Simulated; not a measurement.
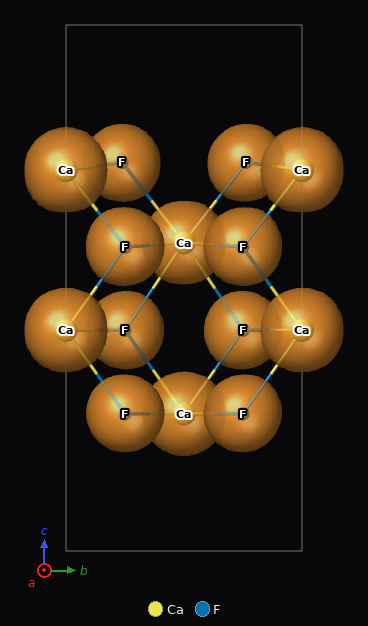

Figure 1: CaF2 (slab). Isosurface of the valence electron density at 0.4 e/Å³ (orange), seen along the a axis. Sticks mark near contacts.

Not relaxed (largest force component 1.4 eV/Å).

The calculation used an electronic-structure code, DFT PBE, scalar-relativistic, plane waves, PAW.

The density is the valence pseudo-density of a PAW calculation; it isn't the true density close to the nuclei.

Input file:

```
crystal:
  lattice:
    - [7.7929342664, 0.0, 0.0]
    - [0.0, 5.5104366651, 0.0]
    - [0.0, 0.0, 24.9447006998]
  atoms:
    - { symbol: Ca, position: [0.25, 0.5, 0.3207094003] }
    - { symbol: Ca, position: [0.75, 0.5, 0.3207094003] }
    - { symbol: F, position: [0.5, 0.75, 0.3207094003] }
    - { symbol: F, position: [0.0, 0.75, 0.3207094003] }
    - { symbol: F, position: [0.5, 0.25, 0.3207094003] }
    - { symbol: F, position: [0.0, 0.25, 0.3207094003] }
    - { symbol: Ca, position: [0.5, 0.0, 0.3988115026] }
    - { symbol: Ca, position: [0.0, 0.0, 0.3988115026] }
    - { symbol: F, position: [0.75, 0.25, 0.3988115026] }
    - { symbol: F, position: [0.25, 0.25, 0.3988115026] }
    - { symbol: F, position: [0.75, 0.75, 0.3988115026] }
    - { symbol: F, position: [0.25, 0.75, 0.3988115026] }
    - { symbol: Ca, position: [0.7498483422, 0.4999597205, 0.4806609699] }
    - { symbol: Ca, position: [0.2502140465, 0.4999385271, 0.4806433055] }
    - { symbol: F, position: [1.34425e-05, 0.7482151687, 0.4765689489] }
    - { symbol: F, position: [0.5000288549, 0.7482451233, 0.4769155309] }
    - { symbol: F, position: [3.3245e-06, 0.2515717958, 0.4765034901] }
    - { symbol: F, position: [0.5000800781, 0.251388345, 0.4769776718] }
    - { symbol: Ca, position: [4.40617e-05, -5.87041e-05, 0.5480987412] }
    - { symbol: Ca, position: [0.500015913, -0.0001693889, 0.5490896744] }
    - { symbol: F, position: [0.2486902589, 0.2375336775, 0.5556726485] }
    - { symbol: F, position: [0.7514639501, 0.2375574797, 0.5557052011] }
    - { symbol: F, position: [0.2491730679, 0.7627380519, 0.5557717657] }
    - { symbol: F, position: [0.7509219486, 0.7627850609, 0.5557648578] }
basis:
  ecutwfc: 420
kpoints:
  mp_grid: { grid: [2, 3, 1] }
hamiltonian:
  xc: pbe
scf:
  occupations: { method: gaussian, width: 0.05 }
output:
  forces: true
  eigenvalues: true
  write_density: true
  volumetric_format: npy
efield:
  axis: 3
  dipole_correction: true
  ramp_width: 0.04
```

Run with:

```sh
dft run input.yaml --threads 4 --pin off --max-ram 12288MiB --backend cpu --events-out ev --progress --plain --runs-dir out
```

### Which contacts does the surface bridge?

At this value the density breaks into separate islands; it holds about 85 % of the electrons treated as valence (semicore included). It bridges none of the near contacts. It is pinched off along the sampled Ca–F (2.26 Å), Ca–F (2.35 Å), Ca–F (2.39 Å) and Ca–F (2.46 Å) contacts. On the grid the lowest density along these lines, outside the cores, is 0.29 e/Å³ (Ca–F, 2.26 Å), 0.24 e/Å³ (Ca–F, 2.35 Å), 0.21 e/Å³ (Ca–F, 2.39 Å) and 0.18 e/Å³ (Ca–F, 2.46 Å).

The PBE single point behind this (24 atoms in its input) took 5.9 s of wall time on 4 threads of AMD EPYC 9R45 (Zen 5), with a peak memory of 2.2 GiB. The host was shared with other jobs. The program was a development build.
